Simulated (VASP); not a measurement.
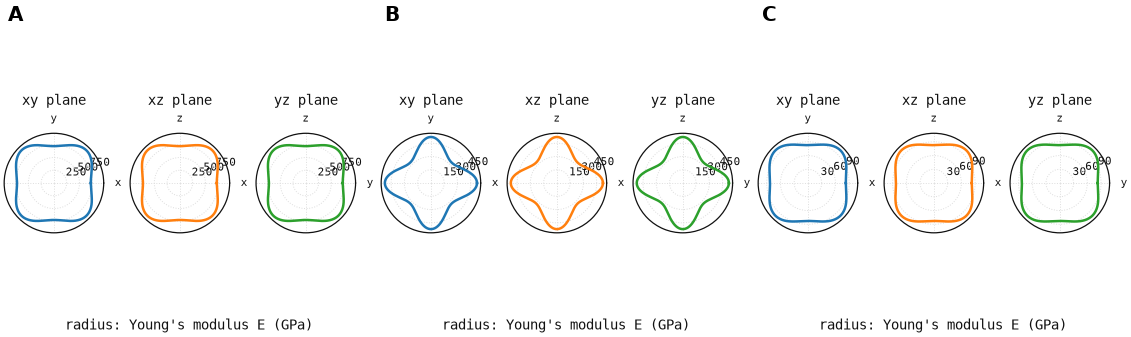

Each panel shows the Young's modulus as a function of direction in the xy, xz and yz planes for one of these solids: BN, F-43m (No. 216), 5.9 Å³/atom; Ge, Fd-3m (No. 227), 22.9 Å³/atom; SiOs, Pm-3m (No. 221), 12.7 Å³/atom.

Calculation (VASP 6.6.1): plane-wave DFT, no spin polarisation; elastic constants in Voigt order on the axes of the given cell. Level: PBEsol.

Question: Which panel belongs to which solid?

Answer: A is BN (E along x, y, z: 723, 723, 723 GPa); B is SiOs (E along x, y, z: 521, 521, 521 GPa); C is Ge (E along x, y, z: 82.7, 82.7, 82.7 GPa).

Cost: 3 timed runs behind this (PBEsol elastic-constant; inputs of 2 atoms) took 2.2 to 6.2 min of wall time each, on one MPI rank of various AMD EPYC and Intel Xeon processors. The hosts were shared with other jobs.
